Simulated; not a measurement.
```cif
data_structure
_symmetry_space_group_name_H-M 'P 1'
_symmetry_Int_Tables_number 1
_cell_length_a 2.5804
_cell_length_b 2.5804
_cell_length_c 8.4239
_cell_angle_alpha 90.000
_cell_angle_beta 90.000
_cell_angle_gamma 120.000
_cell_volume 48.58
loop_
_atom_site_label
_atom_site_type_symbol
_atom_site_fract_x
_atom_site_fract_y
_atom_site_fract_z
_atom_site_occupancy
Cu1 Cu 0.66667 0.33333 0.75000 1
Cu2 Cu 0.00000 0.00000 0.50000 1
Cu3 Cu 0.33333 0.66667 0.25000 1
Cu4 Cu 0.00000 0.00000 0.00000 1
```

Space group P6₃/mmc; a cell that goes back to a database of computed crystals (as listed there, or changed since), not necessarily the ambient phase; computed pressure about −8 GPa in this cell.

Theory: Kohn-Sham DFT of a periodic cell, r2SCAN, built-in PAW.

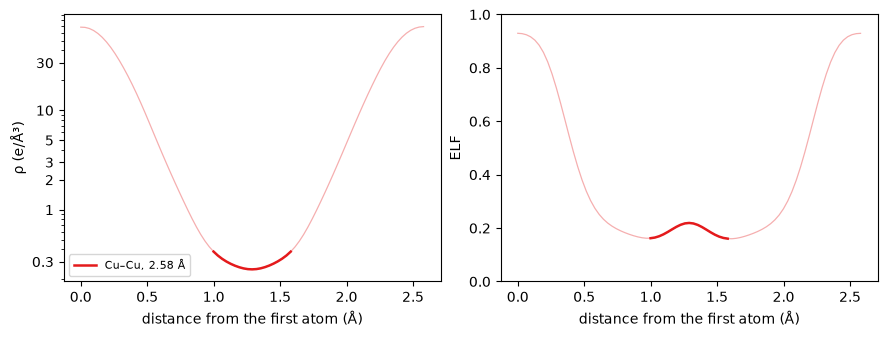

Cu. Valence pseudo-density and ELF along straight lines between neighbouring atoms. Thin, pale parts lie inside the atomic spheres.

Core electrons are frozen (PAW), and the valence fields are smoothed inside the atomic spheres.

Question: What can be read from the curves?

Answer: Cu–Cu (2.58 Å): ρ is about 0.25 e/Å³ halfway; the ELF is about 0.20 at the midpoint: no shared electron pair shows on this line.

Timing: a run of the r2SCAN single point behind this (4 atoms in its input) took 12 s on 2 threads of Arm Neoverse V1, with a peak memory of 0.5 GiB. Launch command: `dft run input.yaml --threads 2 --pin off --max-ram 5632MiB --backend cpu --events-out ev --progress --plain --runs-dir out`. The host was shared with other jobs. The program was a development build.
